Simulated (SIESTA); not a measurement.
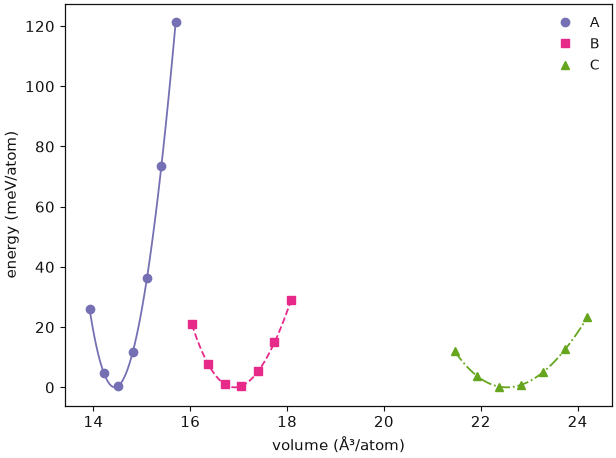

The plot gives the computed energy against volume, with one curve for each compound, for Ge, Re and TiSe (all in space group P6_3/mmc (No. 194)). The labels are replaced by letters.

Method: DFT in numerical atomic orbitals with pseudopotentials, no spin polarisation; energies at scaled volumes of the given cell, shape and fractions fixed, counted from the fit's minimum, third-order Birch-Murnaghan fit (SIESTA 5.4.2). Level: LDA.

```csv
setting,value
occupations,Fermi–Dirac
smearing width,0.05 eV
potentials,"PseudoDojo 0.4 standard, converted to PSML, two zetas on semicore shells"
```

**Which letter stands for which compound?**

A: Re; B: TiSe; C: Ge.

Caveats: mulliken charges mean little with such far-reaching orbitals; short basis over semicore shells (Re); the atomic fractions, and in a volume scan the shape, are frozen while scaling, which makes layered, chain and framework solids too stiff.

Time and hardware: 3 timed runs behind this (LDA equation of state; inputs of 4 atoms) took 11 to 24 min of wall time each, on one thread of various Arm Neoverse and Intel Xeon processors. The hosts were shared with other jobs.
